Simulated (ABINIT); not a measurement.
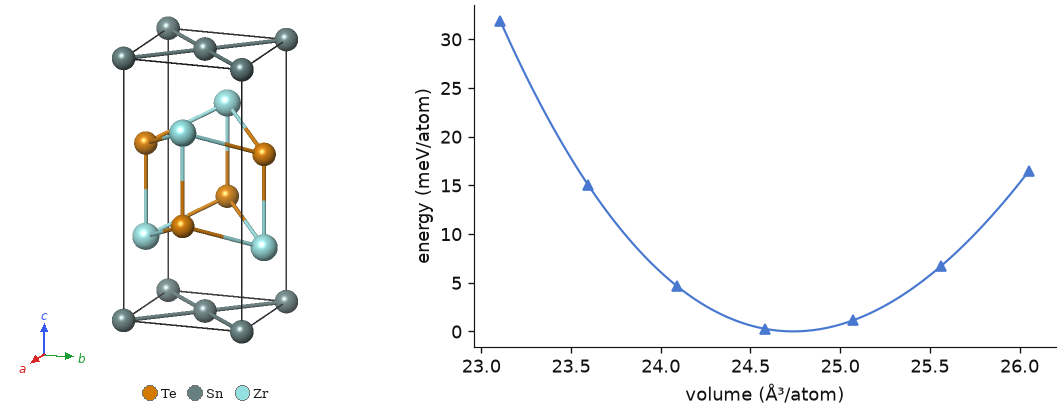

Plotted: energy against volume for ZrSnTe, space group P4/nmm (No. 129). The conventional cell is drawn beside the plot.

The given structure:
```
CELL_PARAMETERS angstrom
4.09708 0.00000 0.00000
0.00000 4.09708 0.00000
0.00000 0.00000 8.78584
ATOMIC_POSITIONS crystal
Te 0.00000 0.50000 0.38059
Te 0.50000 0.00000 0.61941
Sn 0.50000 0.50000 0.00000
Sn 0.00000 0.00000 0.00000
Zr 0.00000 0.50000 0.73643
Zr 0.50000 0.00000 0.26357
```

Method: plane-wave DFT, no spin polarisation; energies at scaled volumes of the given cell, shape and fractions fixed, counted from the fit's minimum, third-order Birch-Murnaghan fit (ABINIT 10.8.3). Level: PBE.

k mesh 7×7×3; occupations Fermi–Dirac; smearing width 0.05 eV; potentials JTH PAW PBE v2.0; wave cutoff 598.7 eV; program settings ecut fine grid 1197.3 eV.

From this curve and the settings, what does the calculation give for the pressure at the same points?

The pressure falls from 6.57 GPa at volume 23.11 Å³/atom to −3.92 GPa at 26.05 Å³/atom, and changes sign near 24.72 Å³/atom.

| volume (Å³/atom) | pressure (GPa) |
| --- | --- |
| 23.11 | 6.57 |
| 23.60 | 4.31 |
| 24.09 | 2.28 |
| 24.58 | 0.46 |
| 25.07 | −1.16 |
| 25.56 | −2.61 |
| 26.05 | −3.92 |

Caveats: pressures at fixed basis lie under the slope of the energies; the atomic fractions, and in a volume scan the shape, are frozen while scaling, which makes layered, chain and framework solids too stiff.

The PBE equation of state behind this (6 atoms in its input) took 5.2 min of wall time on 4 MPI ranks of Arm Neoverse V2. Command: `mpirun --bind-to none -np 4 abinit run.abi > log 2>&1`. The host was shared with other jobs, which can slow a run.
